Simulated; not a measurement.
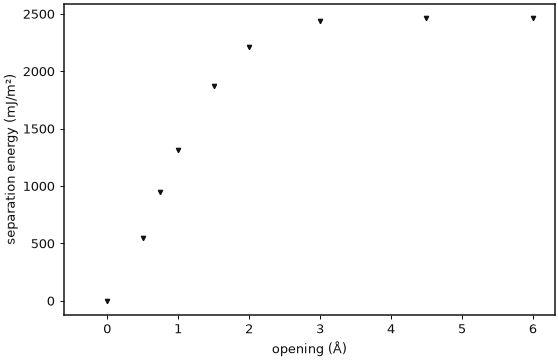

Plotted: separation energy against opening for Ge, space group P6_3/mmc (No. 194).

Starting cell:
```yaml
crystal:
  lattice:
    - [-2.00208, -3.46771, 0.00000]
    - [2.00208, -3.46771, 0.00000]
    - [0.00000, 0.00000, 13.14505]
  atoms:
    - { symbol: Ge, position: [0.00000, 0.00000, 0.15681] }
    - { symbol: Ge, position: [0.00000, 0.00000, 0.34319] }
    - { symbol: Ge, position: [0.00000, 0.00000, 0.65681] }
    - { symbol: Ge, position: [0.00000, 0.00000, 0.84319] }
    - { symbol: Ge, position: [0.66667, 0.66667, 0.09414] }
    - { symbol: Ge, position: [0.33333, 0.33333, 0.40586] }
    - { symbol: Ge, position: [0.33333, 0.33333, 0.59414] }
    - { symbol: Ge, position: [0.66667, 0.66667, 0.90586] }
```

Method: rigid opening of a crystal across a plane by lengthening cell vector c along the normal, one cut a cell, unrelaxed, by plane-wave density functional theory with PAW datasets, free energies less that of the undisturbed cell; scalar-relativistic. Level: PBEsol, no spin polarisation.

wave cutoff 420 eV; k mesh 11×11×3; occupations Gaussian; smearing width 0.15 eV; k shift (0, 0, 0) (mesh steps); start relaxed; height of the cut 0 (fraction of cell vector c).

The points at opening −0.30 Å, −0.15 Å and 0.25 Å are left out of the plot. What values does the calculation give there?

```csv
opening (Å),separation energy (mJ/m²)
-0.30,549.5
-0.15,110.5
0.25,184.3
```

Note: odd k mesh can miss points on the zone edge.

Cost: 12 of the runs behind this (PBEsol single point; inputs of 8 atoms) took 9.5 to 41 s of wall time each (median 19 s), on 2 threads of Arm Neoverse V1. Launch command: `dft run input.yaml --threads 2 --pin off --max-ram 5120MiB --backend cpu --events-out ev --progress --plain --runs-dir out`. The hosts were shared, so the times are rough. The program was a development build.
